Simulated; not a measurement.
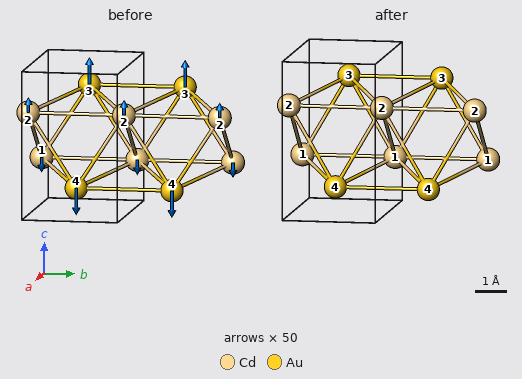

The structure of solid CdAu (built on the database_51 type) (coarse preliminary run) before (left) and after (right) a relaxation, at one scale. The blue arrows give the displacements (the part carried along by the change of the cell is left out), magnified 50 times.

Style: ball-and-stick. Shown: the cell of the calculation, repeated 1 × 2 × 1 with one cell outlined, slightly off an axis.

Case: structure reported for this formula (Pmma, No. 51).

Theory: DFT PBE, scalar-relativistic, plane waves, PAW.

Input
```yaml
crystal:
  lattice:
    - [4.7645, 0.0, 0.0]
    - [0.0, 3.154, 0.0]
    - [0.0, 0.0, 4.8644]
  atoms:
    - { symbol: Cd, position: [0.25, 0.0, 0.312] }
    - { symbol: Cd, position: [0.75, 0.0, 0.688] }
    - { symbol: Au, position: [0.25, 0.5, 0.812] }
    - { symbol: Au, position: [0.75, 0.5, 0.188] }
basis:
  ecutwfc: 420
kpoints:
  mp_grid: { grid: [4, 6, 4] }
hamiltonian:
  xc: pbe
scf:
  occupations: { method: gaussian, width: 0.1 }
  lower_state_search: "off"
output:
  forces: true
  stress: true
  eigenvalues: true
relax:
  adjacent_minimum: "off"
  f_tol: 0.04
  max_steps: 70
  cell: { stress_tol: 0.4 }
```

Launched with:
```bash
dft run input.yaml --threads 1 --pin off --max-ram 2560MiB --backend cpu --events-out ev --progress --plain --runs-dir out
```

Summarise the run.

Answer. Over 3 accepted moves (5 points after the start) the energy falls by 39.4 meV per atom. Largest force component: 0.22 eV/Å at the start, 0.0044 eV/Å at the end. Pressure: 6.37 GPa at the start and −0.09 GPa at the end. The line search rejected the trial step at point 3 of the run, counted from 0. The SCF was repeated once at an unchanged geometry on a basis and grid sized afresh for the cell, which shifted the energy by 0.4 meV per atom at most. The largest moves relative to the cell, 0.018 Å, are those of Au3 and Au4. Au3 goes along +c. By element the largest moves are Au 0.018 Å, Cd 0.010 Å. Cell: a 4.764 → 4.854 Å (+1.9 %), b 3.154 → 3.061 Å (−3.0 %), c 4.864 → 5.207 Å (+7.0 %). Volume +5.8 %. Among the contacts that change: Cd1–Au3 2.899 → 3.044 Å, Cd1–Cd2 3.003 → 3.131 Å, Cd1–Au3 (another image) 2.899 → 2.996 Å, Cd1–Cd1 3.154 → 3.061 Å. The space group stays Pmma (No. 51). Cost: 48 s on 1 thread of Arm Neoverse V1, with other jobs on the host, peak memory 0.41 GiB.
